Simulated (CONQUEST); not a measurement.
# NbAs: 7 runs along one coordinate

System: NbAs (8 atoms in the cell).
Method: Kohn-Sham DFT of a periodic cell, PBE, PseudoDojo NC PBE, no spin polarisation (CONQUEST 1.3).

The 7 runs differ only in the geometry, by an even scaling of the cell at fixed fractional positions. The structure derives from an entry of the Crystallography Open Database.

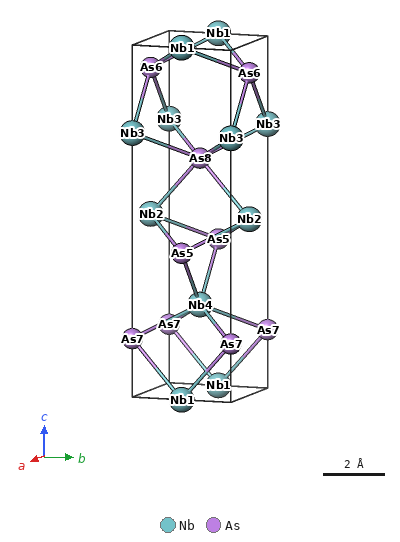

Figure 1. The structure of run 4 (ball-and-stick view of the cell of the calculation, seen slightly off an axis; atoms are numbered from 1 in the order of the input).

### Input of run 4
```
IO.Title NbAs
IO.Coordinates coords.dat
IO.FractionalAtomicCoords T
IO.Iprint 2
IO.Iprint_init 1
General.NumberOfSpecies 2
General.PseudopotentialType hamann
AtomMove.TypeOfRun static
AtomMove.FullStress T
Grid.PointsAlongX 36
Grid.PointsAlongY 36
Grid.PointsAlongZ 120
DM.SolutionMethod diagon
Diag.MPMesh T
Diag.GammaCentred T
Diag.MPMeshX 5
Diag.MPMeshY 5
Diag.MPMeshZ 2
Diag.kT 0.00183747
minE.SCTolerance 1e-6
SC.MaxIters 100
IO.AtomChargeOutput T
%block ChemicalSpeciesLabel
1 92.910 Nb
2 74.920 As
%endblock
```

Command:
```bash
Conquest
```

Lattice vectors (Å) and fractional positions of run 4:
```
   3.451700    0.000000    0.000000
   0.000000    3.451700    0.000000
   0.000000    0.000000   11.680000
Nb  0.000000  0.500000  0.000000
Nb  0.500000  0.000000  0.500000
Nb  0.000000  0.000000  0.750000
Nb  0.500000  0.500000  0.250000
As  0.000000  0.500000  0.416000
As  0.500000  0.000000  0.916000
As  0.000000  0.000000  0.166000
As  0.500000  0.500000  0.666000
```

Run 5 has the same physical settings and fractional positions; its lattice vectors (Å) are:
```
   3.474560    0.000000    0.000000
   0.000000    3.474560    0.000000
   0.000000    0.000000   11.757353
```

### Results, with one run withheld

| run | volume per atom (Å³) | free energy per atom, from the lowest run given (meV) | pressure (GPa) |
| --- | --- | --- | --- |
| 1 | 16.351 | 93.82 | 20.01 |
| 2 | 16.699 | 56.03 | 14.57 |
| 3 | 17.047 | 29.30 | 10.15 |
| 4 | 17.395 | 11.50 | 6.28 |
| 5 | 17.743 | ? | ? |
| 6 | 18.091 | 0.00 | −0.77 |
| 7 | 18.438 | 4.83 | −3.64 |

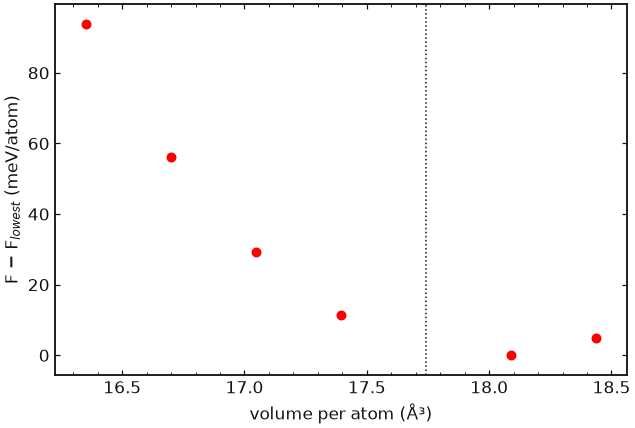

Figure 2. Free energy per atom of the runs given; the dotted line marks run 5.

Estimate the energy of run 5 from the others.

A cubic polynomial in V^(−2/3) (the Birch–Murnaghan form), fitted to the 6 runs given, misses them by at most 0.19 meV per atom. With x = V^(−2/3) − 0.14943 Å⁻², it reads F = 14.89 + 7694.7 x + 1.0019e+06 x² + 2.918e+06 x³ (meV per atom). At run 5 it gives 2.06 meV per atom, and the run itself gives 1.87. The slope of the fit gives a pressure −dF/dV of 2.54 GPa there, and the run prints 2.68 GPa. The two needn't agree exactly: the fit is approximate, and the printed stress carries an error of its own. The fit has its minimum at 18.014 Å³ per atom, where V d²F/dV² gives 162 GPa. Cell shape and fractional positions are held, so this is the stiffness under even scaling; the relaxed bulk modulus wasn't computed.

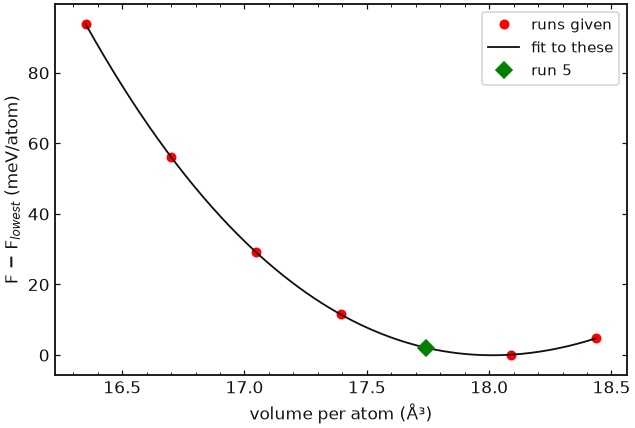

Figure 3. The fit and the withheld run.

### Some lines of the output (run 5)
```
[...]
          DFT Total Energy                 :      -673.374036382428699 Ha
          Free Energy (E-TS)               :      -673.506282456329245 Ha
          DFT Total Energy                 :      -673.497371841854147 Ha
          Free Energy (E-TS)               :      -673.503593991723164 Ha
          DFT Total Energy                 :      -673.501824448929597 Ha
          Free Energy (E-TS)               :      -673.503443499782861 Ha
          DFT Total Energy                 :      -673.502140991313354 Ha
          Free Energy (E-TS)               :      -673.503427378431297 Ha
          DFT Total Energy                 :      -673.502174873325202 Ha
          Free Energy (E-TS)               :      -673.503427295109645 Ha
          DFT Total Energy                 :      -673.502175126334350 Ha
      | Free Energy as E-TS      =      -673.503427295109645 Ha
      |* DFT total energy        =      -673.502175126334350 Ha
    force: Average pressure:      2.67560550 GPa
```

Notes: With a small basis of atomic orbitals these values can differ much from converged plane-wave results.

Time and hardware: 7 timed runs behind this (PBE equation of state) took 71 to 81 s of wall time each (median 76 s), on one thread of AMD EPYC 9R45 (Zen 5). The hosts were shared with other jobs.
